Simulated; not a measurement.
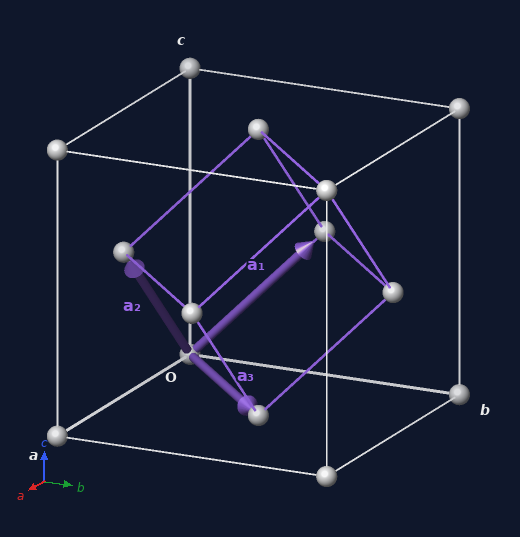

For AlAs, a calculation's input that goes back to an entry of the Crystallography Open Database (an earlier step may have relaxed or displaced it): the conventional cell (thin) and a primitive cell (coloured, vectors a₁, a₂, a₃), with the lattice points alone. Geometry calculated from the standardised cell; symmetry tolerance 0.002 Å.

a = 5.661 Å, b = 5.661 Å, c = 5.661 Å, α = 90.00°, β = 90.00°, γ = 90.00°.

### What is the centring, and how are the primitive vectors built?

F, face-centred cubic, with lattice points at (0, 0, 0), (1/2, 1/2, 0), (1/2, 0, 1/2), (0, 1/2, 1/2). a₁ = 1/2 b + 1/2 c; a₂ = 1/2 a + 1/2 c; a₃ = 1/2 a + 1/2 b.

### Give the primitive cell's size and content.

Edges 4.003, 4.003, 4.003 Å; angles 60.00°, 60.00°, 60.00°; volume 45.35 Å³, 1/4 of the conventional cell; 2 of its 8 atoms.

Time and hardware: the PBEsol single point behind this (16 atoms in its input) took 5.8 s of wall time on 4 threads of Arm Neoverse N1, with a peak memory of 0.85 GiB. The host was shared, and the program was a development build.
